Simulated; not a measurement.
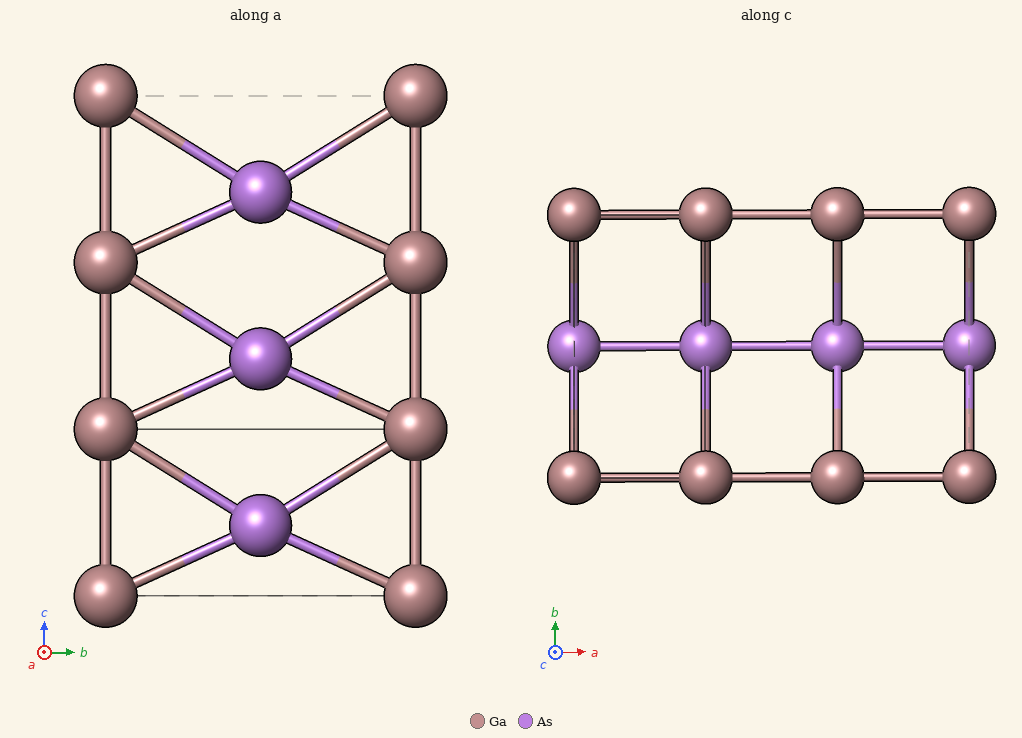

We look at a ball-and-stick model of the crystal along the a axis and along the c axis. One unit cell is drawn solid; the view covers 3×1×3 cells.

GaAs, a = 2.60 Å, b = 5.18 Å, c = 2.79 Å, α = 90.00°, β = 90.00°, γ = 89.86°.

Theory: DFT PBEsol, scalar-relativistic, plane waves, PAW. Numerical settings: an energy cutoff of 420 eV, k-mesh 16×8×14, Gaussian smearing of 0.1 eV, no spin polarisation.

**Classify it as metallic or gapped, with the value.**

A metal: bands cross the Fermi level.

**Which way would the volume go on relaxing?**

The computed pressure is 0.0 GPa, close to zero. The stress isn't hydrostatic: its largest component is 3.2 GPa in size.

Provenance: a structure listed in the Materials Project. The cell was then strained or its atoms displaced on purpose. A calculation with the program used it as input.

Timing: the PBEsol single point behind this (2 atoms in its input) took 20 s of wall time on one thread (processor not recorded). The program was a development build.
